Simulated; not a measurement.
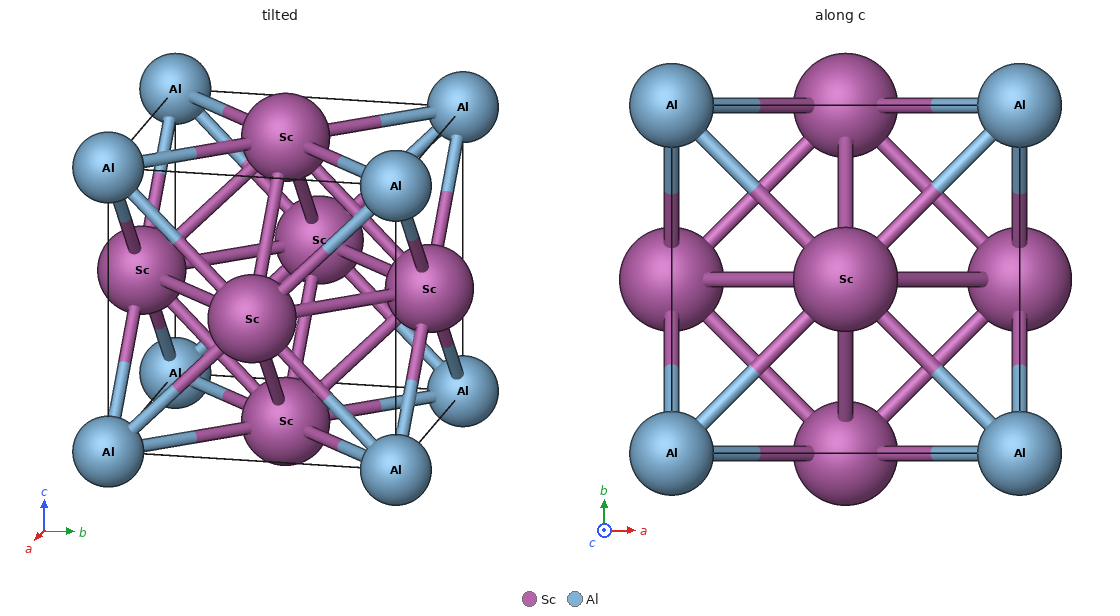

Structure drawing (ball-and-stick), viewed slightly off an axis and along the c axis. The lines enclose the conventional unit cell; boundary atoms appear with their images. Cell: a = 4.37 Å, b = 4.37 Å, c = 4.37 Å, α = 90.00°, β = 90.00°, γ = 90.00°.

Source of the structure: a structure listed in the Materials Project. Earlier steps of the study may have refined or changed the cell and positions. It went into a calculation with the program.

### What is this?

The material is Sc₃Al. The structure has Pm-3m (No. 221) symmetry and a primitive cubic lattice. Among the common structure types it is Cu₃Au (L1₂) type. The cell has 4 atoms, namely 3 Sc, 1 Al. Around each Sc lie eight Sc and four Al in a cuboctahedral arrangement (about 3.1 Å to Sc, 3.1 Å to Al). Al sits among twelve Sc in a cuboctahedral arrangement at about 3.1 Å. The bonds build a three-dimensional framework.

Run with an electronic-structure code, DFT PBEsol, scalar-relativistic, plane waves, PAW and these settings: a cutoff energy of 420 eV, a 10×10×10 k-point grid, Gaussian smearing of 0.1 eV, no spin polarisation.

### What does the calculation say: metal or gapped?

No gap: in this calculation bands cross the Fermi level.

### State the Bader charges by element.

Sc +0.70 e; Al -2.00 e.

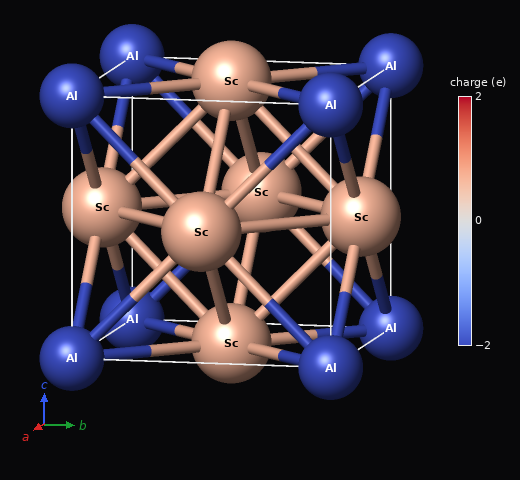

The atoms coloured by those charges. The run's cell of 4 atoms is drawn.

### Is this an equilibrium geometry for the method given?

Yes. All forces vanish to within 0.01 eV/Å. The pressure is 0.0 GPa, close to zero.

Run time: a run of the PBEsol single point behind this (4 atoms in its input) took 32 s on one thread of Intel Xeon Platinum 8488C (Sapphire Rapids), with a peak memory of 0.49 GiB. Launch command: `dft run input.yaml --threads 1 --pin off --max-ram 2560MiB --backend cpu --events-out ev --progress --plain --runs-dir out`. The host was shared, and the program was a development build.
